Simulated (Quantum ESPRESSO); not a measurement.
System: rocksalt MgO, space group Fm-3m, 2 atoms in the primitive cell. Cell and atoms are relaxed at each pressure; at 0 GPa, cubic a = 4.246 Å. Computed with Quantum ESPRESSO: PBE, SSSP 1.3 efficiency PBE, no spin polarisation, no spin-orbit coupling, 11×11×11 k mesh, 857 eV cutoff.

At 0 GPa the lowest conduction level lies 4.49 eV (Γ) above the valence top at Γ.

> How does this level move from 0 GPa to 10 GPa?

Γ rises by 0.57 eV. A straight line through the points has a slope of +56 at Γ (meV per GPa).

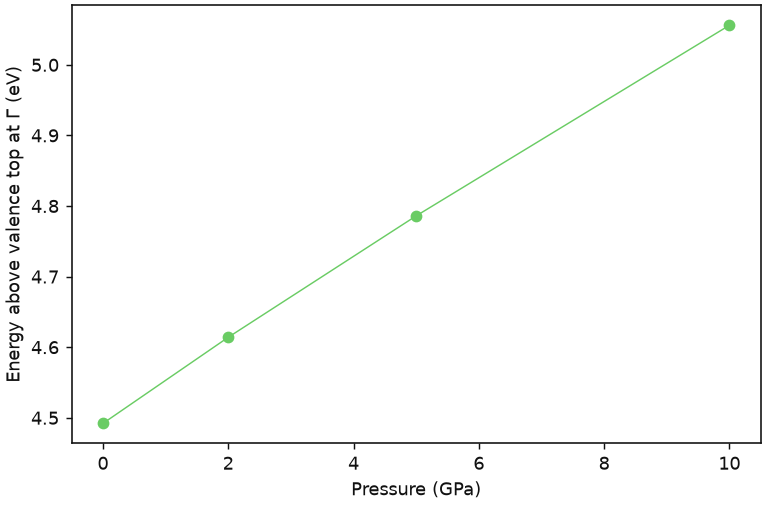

Lowest conduction level at Γ, counted from the valence-band top at Γ.

| pressure | Γ (eV) | volume (Å³/atom) |
| --- | --- | --- |
| 0 GPa | 4.49 | 9.57 |
| 2 GPa | 4.61 | 9.45 |
| 5 GPa | 4.79 | 9.28 |
| 10 GPa | 5.06 | 9.03 |

LDA, GGA and most meta-GGA functionals understate gaps.

Run times: 4 timed runs behind this (PBE cell relaxation; inputs of 2 atoms) took 41 to 49 s of wall time each, on one thread of Arm Neoverse V1. Launch command: `OMP_NUM_THREADS=1 pw.x -in pw.in > pw.out`. The hosts were shared with other jobs. Quantum ESPRESSO was version 7.5.
